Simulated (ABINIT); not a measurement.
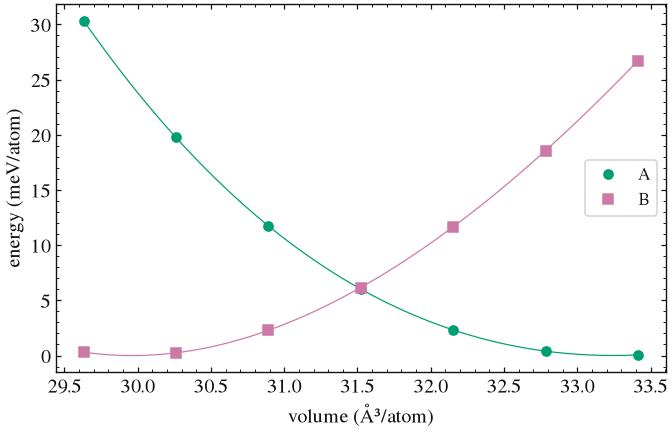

The figure compares two calculations of the energy against volume, each curve from its own zero. The first is for TlBr, space group Pm-3m (No. 221).

The cell holds 2 atoms.

Calculation (ABINIT 10.8.3): plane-wave DFT, no spin polarisation; energies at scaled volumes of the given cell, shape and fractions fixed, counted from the fit's minimum, third-order Birch-Murnaghan fit. Level: PBE.

k mesh 7×7×7; occupations Fermi–Dirac; smearing width 0.05 eV; potentials JTH PAW PBE v2.0; wave cutoff 517 eV; program settings ecut fine grid 1034.03 eV.

In the second, the level changes from PBE to PBEsol. The second calculation uses wave cutoff 598.6505 eV.

**Which of A and B is the second calculation, and what did the change do?**

B. The equilibrium volume falls from 33.24 to 29.96 Å³/atom (−10 %) and the bulk modulus rises from 19.3 to 27.0 GPa (+40 %).

For PBE, limits of the calculation: cutoff too low for stress; pressures at fixed basis lie under the slope of the energies; spin-orbit coupling left out, heavy elements; the cutoff is too low for a sound stress, which is left out.

For PBEsol, limits of the calculation: pressures at fixed basis lie under the slope of the energies; spin-orbit coupling left out, heavy elements.

V0 and the bulk modulus come from third-order Birch–Murnaghan fits.

Wall time of the runs with 2 atoms in the input: PBE equation of state, 83 s on one thread of Intel Xeon at 2.7 GHz; PBEsol equation of state, 2.3 min on one thread of Arm Neoverse V1. Launch command: `abinit run.abi > log 2>&1`. Each time covers all that its run computed. The hosts were shared, so the times are rough.
